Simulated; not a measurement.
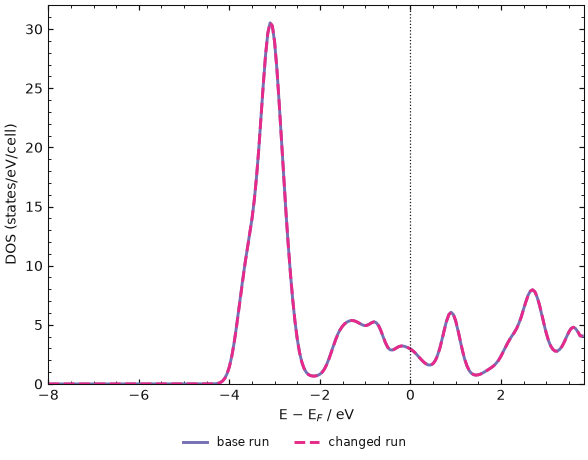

Densities of states of two runs on BaBiAu, space group P6_3/mmc (No. 194), 6 atoms in the cell, each from its own Fermi level, built from the levels of each run's k mesh with Gaussians 0.4 eV wide, which blur the band edges.

Input of the base run:

```
crystal:
  lattice:
    - [2.421688, 4.194486, 0.0]
    - [-2.421688, 4.194486, 0.0]
    - [0.0, 0.0, 9.160384]
  atoms:
    - { symbol: Bi, position: [0.3333, 0.3334, 0.75] }
    - { symbol: Bi, position: [0.6666, 0.6667, 0.25] }
    - { symbol: Au, position: [0.0, 0.0, 0.0] }
    - { symbol: Au, position: [0.0, 0.0, 0.5] }
    - { symbol: Ba, position: [0.3333, 0.3334, 0.25] }
    - { symbol: Ba, position: [0.6666, 0.6667, 0.75] }
  symmetry: { tolerance: 0.0003 }
kpoints:
  mp_grid: { grid: [4, 4, 2], shift: [0, 0, 0] }
magnetization:
  spin_polarized: false
scf:
  occupations: { method: gaussian, width: 0.1268 }
hamiltonian:
  pseudopotentials: { kind: paw }
  xc: pbe
basis:
  ecutwfc: 420
output:
  forces: true
  stress: true
  eigenvalues: true
  write_density: true
  write_potential: true
  elf: true
  volumetric_format: npy
```

Launched with:
```bash
dft run input.yaml --threads 1 --pin off --max-ram 2560MiB --backend cpu --events-out ev --progress --plain --runs-dir out
```

The second run changes accuracy from the default to low and scf.occupations.width from 0.1268 eV to 0.15 eV.

What do the changes do to the electronic structure?

Answer. Almost nothing at this scale: the two curves lie nearly on top of each other. Both runs have no gap on their mesh. The free energy falls by 0.9 meV an atom. The setting looks careless but does no harm here: the run ends within 1 meV an atom of the base.

On the base run: Spin-orbit coupling is left out, which matters for Bi and Au.

Of two timed runs behind this (inputs of 6 atoms), the shorter needed 3.1 s of wall time and the longer 3.7 s, on one thread (processor not recorded). The program was a development build.
